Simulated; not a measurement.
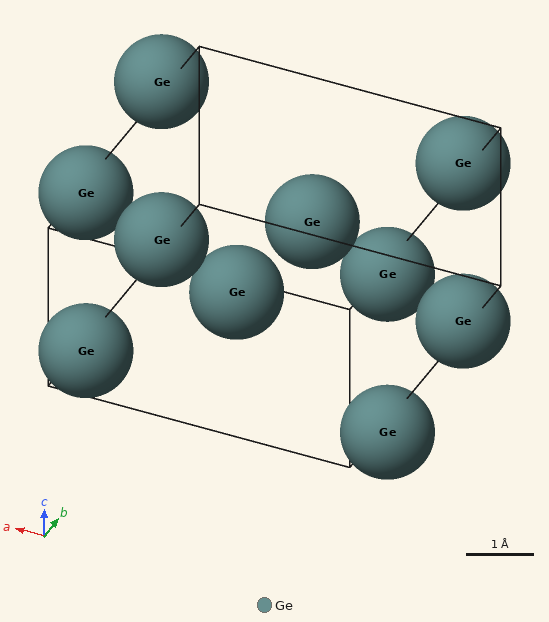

**Figure 1.** The input geometry (spheres-only view of the cell 2 times as large as that of the calculation, set on its symmetry axes, seen at an oblique angle). An atom can appear more than once, as a periodic image.

**Single-point calculation, with input and output: Ge**

Ge (Imma, 2 atoms in the cell), computed with DFT PBEsol, scalar-relativistic, plane waves, PAW, no spin polarisation.

The structure derives from a Materials Project entry. It belongs to a series of runs on one base structure; here: strain -0.0050 x Voigt [0, 1, 0, 0, 0, 0], atoms carried along.

**The program's output**
```
Engine: dft, x86_64-unknown-linux-gnu
Pseudopotentials: kind: paw
Pseudopotential: Ge, paw, valence charge 14, recommended cutoff 420 eV (normal), Ge.paw
Functional definition: PBEsol
  exchange = pbesol_x
  correlation = pbesol_c
Crystal: 2 atoms, lattice volume = 37.839 Å³
Basis set: ecut = 420 eV, 765 PW (Γ), exchange–correlation on 54×54×54 points (8 copies of the dense FFT grid, shifted against one another)
Bands: 18, of which v1, the nominal top of the filled ones, is band 14 counted from 1 (13 counted from 0)
Symmetry: 8 space group operations
Space group: Imma (ITA 74), of the structure as read, at distance tolerance 3.4e-5 Å
k-points: 1166 of 8000
Non-local potential: Ge, projectors of the file, l = 0: 2, l = 1: 2, l = 2: 3, l = 3: 1
PAW form: soft (Blöchl's): semilocal exchange-correlation on the pseudo side does not see the compensation charge
PAW frozen core: Ge, regenerated for the run's functional, and the local potential with it (the file was generated under x = pbe(κ = 0.804, μ = 0.2195149727645171), c = pbe(β = 0.06672455060314922))
PAW one-centre angular grid: Ge, 590 points (default); XC on 64 Gauss nodes
Initial density: superposition of atomic densities (neutral atoms: chi_scale 0, normalization atom), corrected by the library's trained network
Initial wavefunctions: pseudopotential atomic-orbital guess
Functional: x = pbesol(κ = 0.804, μ = 0.12345679012345678), c = pbesol(β = 0.046)
SCF iter   1: F=—  HF=-8506.646425 eV  |F-HF|=—  |Δ(HF+E_count)|=         —  Δρ=2.16e-3  dr2=1.07e-3  ethr=1.77e-3  ⟨swp⟩=5.0  Hψ=85536  notcnv=0
preconditioner: auto → Kerker (q_TF=auto, 2.595 Å⁻¹)  [metal: Δε(μ)=0.001 eV  Ē_g=23.360 eV  σ=0.150 eV  W_gap=0.00  n_scr=16 (ndim 8)  ℏωp=31.9 eV  f_vac=0.000  D(μ)=0.85/eV (n_scr^D=4)]
SCF iter   2: F=—  HF=-8506.645357 eV  |F-HF|=—  |Δ(HF+E_count)|=   1.07e-3  Δρ=1.06e-3  dr2=3.05e-4  ethr=3.83e-6  ⟨swp⟩=2.0  Hψ=46307  notcnv=0
SCF iter   3: F=—  HF=-8506.645363 eV  |F-HF|=—  |Δ(HF+E_count)|=   6.51e-6  Δρ=5.53e-4  dr2=1.02e-4  ethr=1.09e-6  ⟨swp⟩=1.0  Hψ=20837  notcnv=0
SCF iter   4: F=—  HF=-8506.645359 eV  |F-HF|=—  |Δ(HF+E_count)|=   4.34e-6  Δρ=8.13e-5  dr2=2.34e-6  ethr=3.64e-7  ⟨swp⟩=1.9  Hψ=23494  notcnv=0
SCF iter   5: F=—  HF=-8506.645358 eV  |F-HF|=—  |Δ(HF+E_count)|=   5.93e-7  Δρ=1.44e-5  dr2=5.23e-8  ethr=8.36e-9  ⟨swp⟩=2.6  Hψ=36006  notcnv=0
SCF iter   6: F=-8506.645358 eV  HF=-8506.645358 eV  |F-HF|=3.73e-10  |Δ(HF+E_count)|=   2.11e-8  Δρ=3.23e-6  dr2=2.19e-9  ethr=1.87e-10  ⟨swp⟩=5.6  Hψ=108832  notcnv=0
SCF 1 converged in 6 iterations: F = -8506.645358 eV  dr2 = 2.19e-9
  greatest PAW one-centre occupation: 0.998 electrons in one spin orbital (limit 2), on the Ge atom at site 1 (counted from 0), in its partial waves of l = 2
SCF converged after 6 iterations
Free energy (F): -8506.645358 eV
Harris-Foulkes:  -8506.645358 eV  (|F-HF|=3.73e-10)
Internal energy: -8506.635749 eV  (E = F + TS)
E sigma→0 (E₀):  -8506.640554 eV
Entropy (-TS):   -0.009610 eV (-4.805 meV/atom)
Fermi energy:    10.722773 eV
--- Per-component energies (eV) ---
  E_band       = -233.589521
  E_kinetic    = 221.529355
  E_local      = -4323.900341  (includes V_loc(G=0)·N_el)
  E_nonlocal   = 835.755423
  E_hartree    = 1890.290565
  E_xc         = -150.154052
  E_vxc        = -129.598652  (∫ρ·V_xc dr)
  E_paw        = -3953.595847  (= ΣΔE_a)
  E_vpaw       = -617.959308  (= ΣTr[D̂ρ^β])
  E_aug_tail   = 0.000694  (compensation charges beyond the density's cutoff)
  E_ewald      = -3028.397419
  E_core_change = 1.835872  (= ΣΔE_core)
  E_smearing   = -0.009610  (= −TS)
  E_closure    = -0.000000  (closes the sum)
  Σ components = -8506.645358   (vs F -8506.645358, Δ=0.00e0)
--- Forces (eV/Å), atoms counted from 1 ---
  atom   1  Ge     0.00000000     0.00000000    -0.05835284
  atom   2  Ge     0.00000000     0.00000000     0.05835284
  max |Σ_I F_I| component: 6.94e-18 eV/Å
--- Stress (GPa, compression-positive) ---
       -1.925121       0.000000       0.000000
        0.000000      -2.243682       0.000000
        0.000000       0.000000      -2.383225
  P = ⅓ Tr σ = -2.1840 GPa (-21.840 kbar)
--- Band table (eV; the first three rows and the last of 1166) ---
  k-point 0: bands = ["-13.9868", "-13.9046", "-13.9035", "-13.9033", "-13.8672", "-13.8311", "-13.7704", "-13.7654", "-13.7372", "-13.6665", "-2.4058", "6.9641", "8.4248", "8.7993", "14.1548", "17.8367", "17.9301", "18.6023"]
  k-point 1: bands = ["-13.9852", "-13.9055", "-13.9038", "-13.9021", "-13.8658", "-13.8304", "-13.7706", "-13.7660", "-13.7379", "-13.6682", "-2.3779", "6.6424", "8.5714", "8.9359", "14.3025", "17.5011", "17.9916", "18.5671"]
  k-point 2: bands = ["-13.9807", "-13.9080", "-13.9047", "-13.8986", "-13.8621", "-13.8285", "-13.7711", "-13.7676", "-13.7403", "-13.6733", "-2.2944", "5.9790", "8.7302", "9.3341", "14.7360", "16.8973", "17.8623", "18.4685"]
  k-point 1165: bands = ["-13.9593", "-13.8949", "-13.8582", "-13.8518", "-13.8173", "-13.8108", "-13.7984", "-13.7849", "-13.7740", "-13.7731", "1.6876", "2.4777", "4.8636", "5.1133", "15.0960", "17.5526", "21.6037", "22.0376"]
```

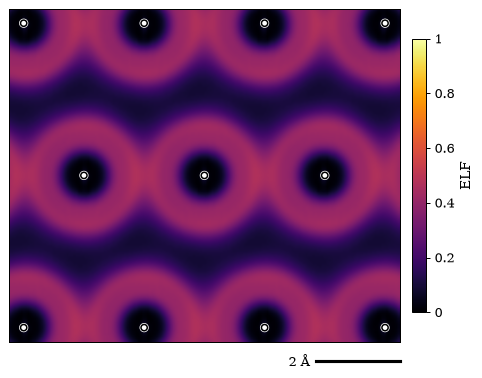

**Figure 2.** ELF on the (110) plane of the conventional cell. Circles mark the nuclei in the plane (Ge). Atoms in the plane: Ge. Ge–Ge (2.87 Å): the ELF is about 0.45 at the midpoint, which marks metallic bonding. In a PAW calculation such maps are meaningful between the atoms, not at the nuclei.

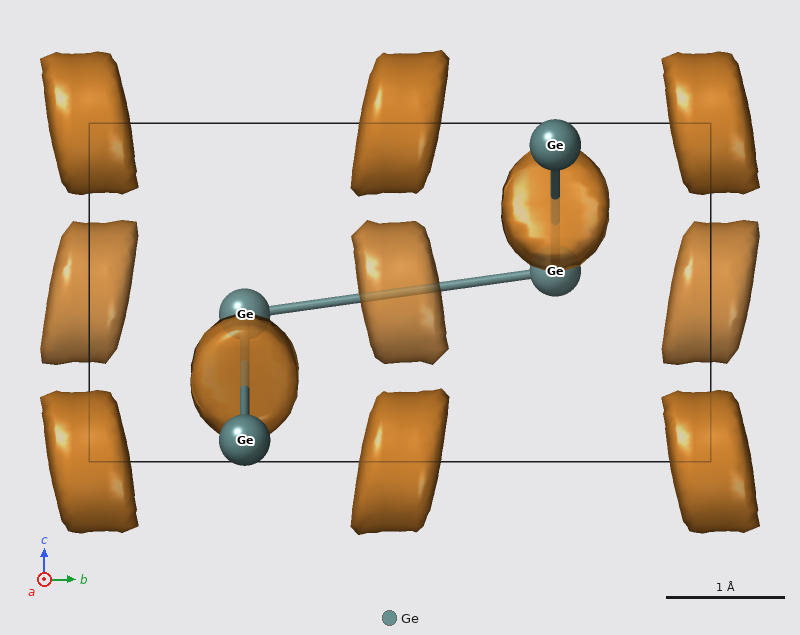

**Figure 3.** Isosurface of the electron localisation function at 0.5 (orange), seen along the a axis. Core shells and regions of very low density are left out. Sticks mark near contacts. The outline is the cell set on symmetry axes. Values along some short contacts: Ge–Ge (2.66 Å): the ELF peaks at about 0.65 between the atoms. Ge–Ge (2.72 Å): the ELF is about 0.60 at the midpoint, which marks nearly free electrons, as in a simple metal.

This output came from the following input.

**The input**
```yaml
crystal:
  lattice:
    - [-2.495898, 2.637608685, 1.436947]
    - [2.495898, -2.637608685, 1.436947]
    - [2.495898, 2.637608685, -1.436947]
  atoms:
    - { symbol: Ge, position: [0.185943, 0.935943, 0.25] }
    - { symbol: Ge, position: [0.814057, 0.064057, 0.75] }
basis:
  ecutwfc: 420
kpoints:
  mp_grid: { grid: [20, 20, 20] }
hamiltonian:
  xc: pbesol
scf:
  occupations: { method: gaussian, width: 0.15 }
output:
  forces: true
  stress: true
  eigenvalues: true
  write_density: true
  write_potential: true
  elf: true
  volumetric_format: npy
```

Launch command:
```bash
dft run input.yaml --threads 1 --pin off --max-ram 2560MiB --backend cpu --events-out ev --progress --plain --runs-dir out
```

**Key numbers**

| quantity | value |
| --- | --- |
| outcome | converged |
| space group (tolerance 0.01 Å) | Imma (74) |
| electrons treated | 28 |
| free energy | −8506.6454 eV |
| Fermi energy | 10.723 eV |
| gap on the k-point mesh | none (metallic) |
| pressure | −2.18 GPa |
| largest force (length of the vector) | 0.058 eV/Å |
| hardware | 1 thread of Intel Xeon (Granite Rapids), 192 GiB of memory available, shared host |
| wall time | 23 s |
| peak memory | 0.88 GiB |
